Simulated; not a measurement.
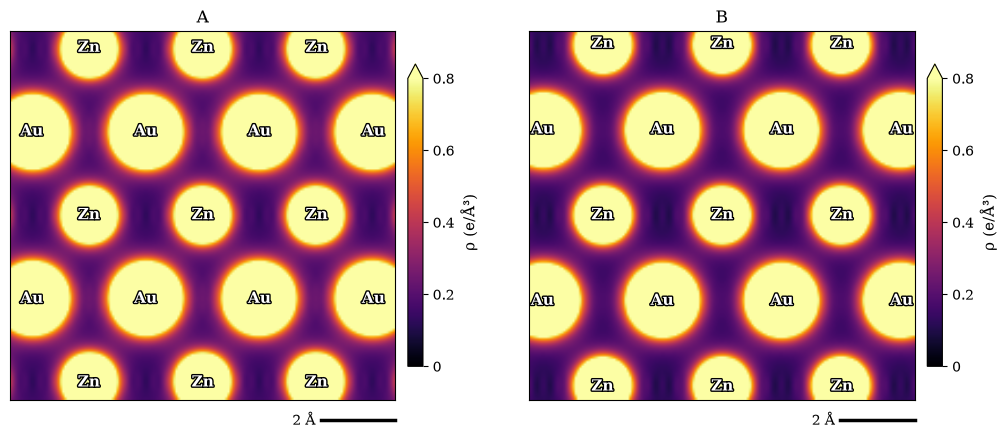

ZnAu. The valence pseudo-density of two cells that differ in size and shape, on the (011) plane of each (indices in the axes of the calculation cell), at one length scale and on one colour scale; one has 15.6 and the other 17.2 Å³ an atom.

Space group P4/mmm; computed without spin polarisation.

The calculation used DFT PBE, scalar-relativistic, plane waves, PAW.

The density is the valence pseudo-density of a PAW calculation; it isn't the true density close to the nuclei.

The larger cell:

```
Zn Au
1.0
     3.22567    0.00000    0.00000
     0.00000    3.22567    0.00000
     0.00000    0.00000    3.30435
Zn Au
1 1
Direct
  0.50000 0.50000 0.50000
  0.00000 0.00000 0.00000
```

The smaller cell: a = 3.068 Å, b = 3.068 Å, c = 3.304 Å, α = 90.00°, β = 90.00°, γ = 90.00°.

**Which is the denser cell? Describe the effect of the change.**

Panel A is the smaller cell, by 10 % in volume. From the larger cell to the smaller, the shortest Zn–Au contact goes from 2.82 to 2.73 Å, and the density at its midpoint from 0.25 to 0.29 e/Å³; the pressure goes from −6 to 5 GPa.

Timing: two timed runs behind this (PBE single point; inputs of 2 atoms) took 15 s of wall time each, on one thread of Arm Neoverse V2. Launch command: `dft run input.yaml --threads 1 --pin off --max-ram 2560MiB --backend cpu --events-out ev --progress --plain --runs-dir out`. The hosts were shared, and the program was a development build.
